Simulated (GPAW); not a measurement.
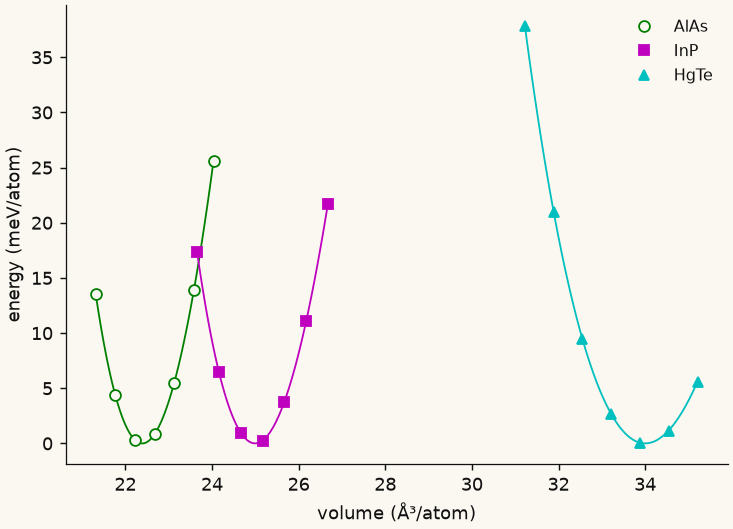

The figure shows the energy against volume, with one curve for each compound, for AlAs, HgTe and InP (all in space group F-43m (No. 216)).

Method: PAW DFT in plane waves, on a grid or in atomic orbitals, no spin polarisation; energies at scaled volumes of the given cell, shape and fractions fixed, counted from the fit's minimum, third-order Birch-Murnaghan fit (GPAW 26.7.0). Level: BP86 with D4.

- occupations: Fermi–Dirac
- smearing width: 0.05 eV
- potentials: PAW data sets made by gpaw setup for the functional
- wave cutoff: 600 eV

Settings that differ: AlAs: k mesh 8×8×8; InP: k mesh 6×6×6; HgTe: k mesh 6×6×6.

Order the curves by fitted equilibrium volume, smallest first.

Answer. AlAs 22.390, InP 24.994, HgTe 34.001 Å³/atom.

Order the curves by fitted bulk modulus, smallest first.

Answer. HgTe 44.9, InP 69.7, AlAs 77.0 GPa.

Keep in mind: spin-orbit coupling left out, heavy elements (HgTe).

The computed values:

AlAs:
```json
{"volume (Å³/atom)": "21.31", "energy (meV/atom)": "13.55"}
{"volume (Å³/atom)": "21.77", "energy (meV/atom)": "4.38"}
{"volume (Å³/atom)": "22.22", "energy (meV/atom)": "0.31"}
{"volume (Å³/atom)": "22.67", "energy (meV/atom)": "0.85"}
{"volume (Å³/atom)": "23.13", "energy (meV/atom)": "5.52"}
{"volume (Å³/atom)": "23.58", "energy (meV/atom)": "13.90"}
{"volume (Å³/atom)": "24.04", "energy (meV/atom)": "25.62"}
```

InP:
```json
{"volume (Å³/atom)": "23.66", "energy (meV/atom)": "17.31"}
{"volume (Å³/atom)": "24.16", "energy (meV/atom)": "6.48"}
{"volume (Å³/atom)": "24.66", "energy (meV/atom)": "0.98"}
{"volume (Å³/atom)": "25.17", "energy (meV/atom)": "0.25"}
{"volume (Å³/atom)": "25.67", "energy (meV/atom)": "3.78"}
{"volume (Å³/atom)": "26.17", "energy (meV/atom)": "11.08"}
{"volume (Å³/atom)": "26.68", "energy (meV/atom)": "21.74"}
```

HgTe:
```json
{"volume (Å³/atom)": "31.22", "energy (meV/atom)": "37.87"}
{"volume (Å³/atom)": "31.89", "energy (meV/atom)": "21.00"}
{"volume (Å³/atom)": "32.55", "energy (meV/atom)": "9.47"}
{"volume (Å³/atom)": "33.22", "energy (meV/atom)": "2.67"}
{"volume (Å³/atom)": "33.88", "energy (meV/atom)": "0.07"}
{"volume (Å³/atom)": "34.54", "energy (meV/atom)": "1.16"}
{"volume (Å³/atom)": "35.21", "energy (meV/atom)": "5.61"}
```

Run times: 3 timed runs behind this (BP86+D4 equation of state; inputs of 2 atoms) took 73 s to 1.9 min of wall time each, on one thread of Arm Neoverse V1. The hosts were shared with other jobs, which can slow a run.
